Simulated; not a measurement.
```cif
data_structure
_symmetry_space_group_name_H-M 'P 1'
_symmetry_Int_Tables_number 1
_cell_length_a 2.5885
_cell_length_b 2.5885
_cell_length_c 4.0305
_cell_angle_alpha 90.000
_cell_angle_beta 90.000
_cell_angle_gamma 120.000
_cell_volume 23.39
loop_
_atom_site_label
_atom_site_type_symbol
_atom_site_fract_x
_atom_site_fract_y
_atom_site_fract_z
_atom_site_occupancy
B1 B 0.66667 0.33333 0.00682 1
B2 B 0.33333 0.66667 0.50682 1
N1 N 0.66667 0.33333 0.61818 1
N2 N 0.33333 0.66667 0.11818 1
```

Space group P6₃mc; a structure from a database of computed crystals, not necessarily the ambient phase; changed on purpose from its base cell (strained and moved within the space group); not relaxed (largest force 1.2 eV/Å); computed pressure about 9 GPa in this cell.

Theory: DFT PBE, scalar-relativistic, plane waves, PAW.

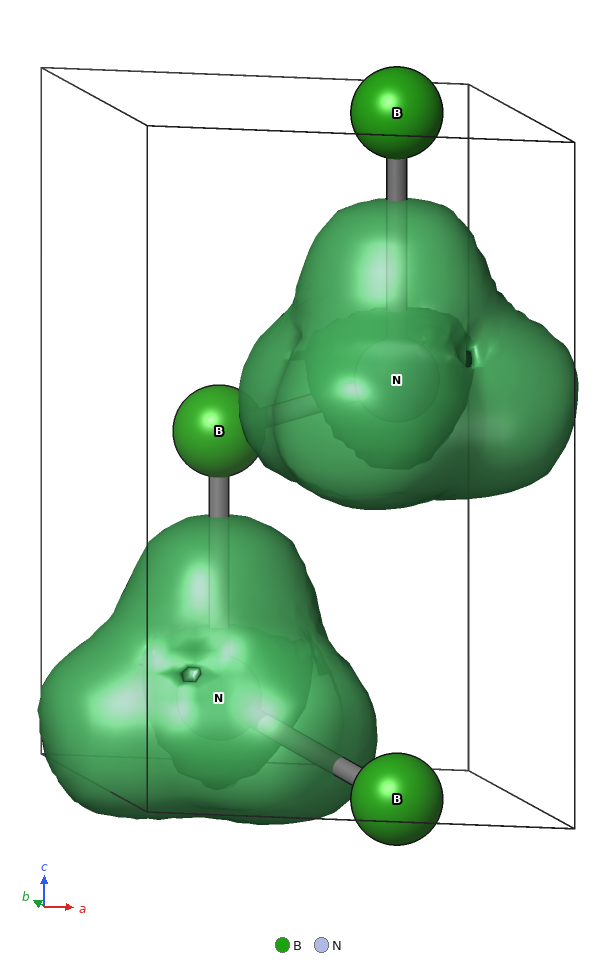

BN. Isosurface of the electron localisation function at 0.7 (green), seen slightly off an axis. Only the valence region is drawn (cores and ρ < 0.01 e/Å³ removed). Sticks mark near contacts.

In a PAW calculation such maps are meaningful between the atoms, not at the nuclei.

**Identify the bonds, lone pairs and shells in this picture.**

The surface consists of two regions on N in which the atom's valence shell and bonds are merged, counted in one cell of 4 atoms. Regions shared between cells count once.

Values along some short contacts:
B–N (1.56 Å): the ELF peaks at about 0.95 between the atoms: a polar covalent bond.

**Does the calculation give a band gap?**

It is gapped, with a Kohn–Sham gap of 5.6 eV on the k-point mesh, an upper bound to the gap of this method.

The PBE single point behind this (4 atoms in its input) took 5 s (wall time) on one thread (processor not recorded). Command: `dft run input.yaml --threads 1 --pin off --max-ram 1331MiB --backend cpu --events-out ev --progress --plain --runs-dir out`. The program was a development build.
